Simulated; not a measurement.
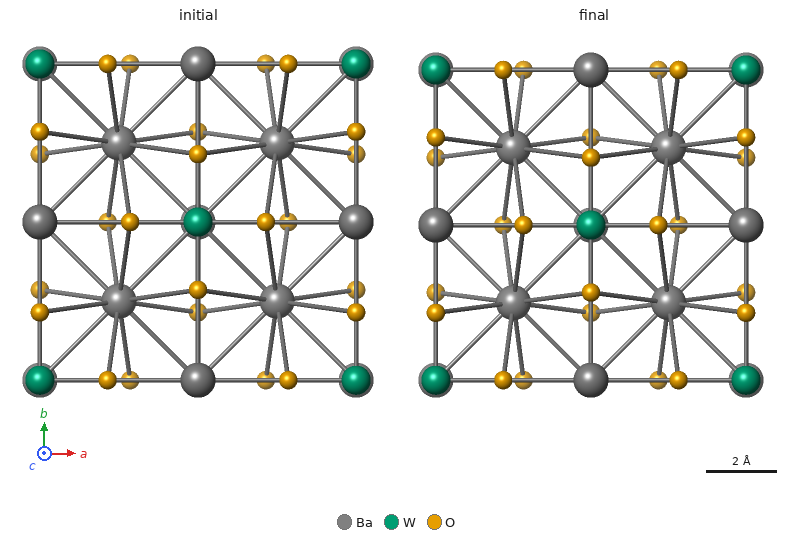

The structure of solid Ba₃WO₆ (built on the database_225 type) (coarse preliminary run) before (left) and after (right) a relaxation, at one scale.

Style: ball-and-stick. Shown: the conventional cell (4 times the calculation's cell), along the c axis. Lengths and directions refer to the drawn axes.

Case: structure listed in a database for this formula (Fm-3m, No. 225).

The calculation used an electronic-structure code, DFT PBE, scalar-relativistic, plane waves, PAW. Settings: plane-wave cutoff 420 eV; k-point mesh 4 × 4 × 4; occupations gaussian; smearing width 0.1 eV; no spin polarisation; cell and atoms relaxed; force threshold 0.04 eV/Å; at most 70 steps.

Q: What changed between the two?

A: Over 2 accepted moves (4 points after the start) the energy falls by 17.7 meV per atom. Largest force component: 0.15 eV/Å at the start, 0.019 eV/Å at the end. Pressure: −4.63 GPa at the start and −0.13 GPa at the end. The line search rejected the trial step at point 1 of the run, counted from 0. At 1 point the geometry stayed and the basis and grid were re-selected for the new cell (energy shift of 1.9 meV per atom at most each time). The largest moves relative to the cell, 0.025 Å, are those of O atoms. Ba and W stay in place. The volume changes by −5.7 %, with a = b = c 9.087 → 8.913 Å (−1.9 %). Among the contacts that change: Ba–O 2.595 → 2.520 Å, Ba–O 3.229 → 3.165 Å, O–W 1.949 → 1.937 Å. The space group stays Fm-3m (No. 225). Cost: 30 s on 1 thread of Arm Neoverse V1, with other jobs on the host, peak memory 0.47 GiB.
